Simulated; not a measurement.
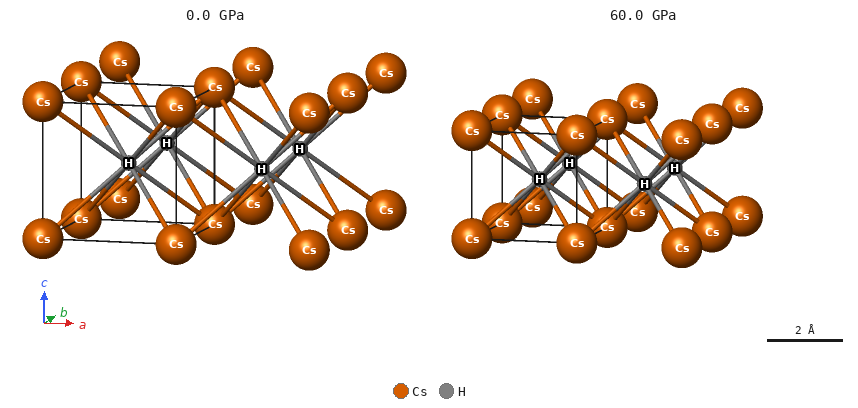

A crystal of CsH (set up in Pm-3m), relaxed (cell and atoms) at several target pressures. The picture shows the first and the last member. Style: ball-and-stick. Shown: the cell of the calculation, repeated 2 × 2 × 1 with one cell outlined, slightly off an axis.

Computed with an electronic-structure code: DFT PBEsol, scalar-relativistic, plane waves, PAW. (plane-wave cutoff 420 eV; k-point mesh 8 × 8 × 8 at 0.0 to 30.0, 10 × 10 × 10 at 60.0 GPa; occupations gaussian; smearing width 0.02 eV; no spin polarisation; cell and atoms relaxed; force threshold 0.008 eV/Å)

```
pressure (GPa)  volume (Å³/atom)  a (Å)
           0.0            25.837  3.725
           3.0            22.360  3.549
           8.0            19.558  3.395
          15.0                 ?      ?
          30.0            15.009  3.108
          60.0            12.652  2.936
```

One row is withheld. What does the calculation give there?

Murnaghan's form V = V₀(1 + B′P/B₀)^(−1/B′), with V₀ = 25.837 Å³ from the row at zero pressure, fits the other rows with B₀ = 15.8 GPa and B′ = 3.88 (largest miss 0.065 Å³). At 15.0 GPa it gives 25.837 × (1 + 3.88 × 15.0/15.8)^(−1/3.88) = 17.355 Å³ per atom. The calculation gives 17.429 Å³/atom (a = 3.267 Å). The estimate is 0.074 Å³/atom too low. From the first member to the last: Cs–Cs 3.725 → 2.936 Å, Cs–H 3.226 → 2.543 Å.

The whole series:

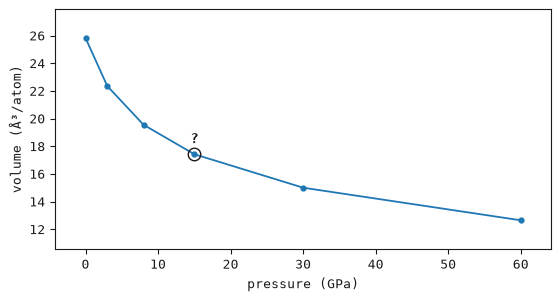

Run times: 6 of the runs behind this (inputs of 2 atoms) needed 3.7 to 8.4 s of wall time each (median 5.3 s), on one thread (processor not recorded). For example: PBEsol cell relaxation, 8.4 s. The program was a development build.
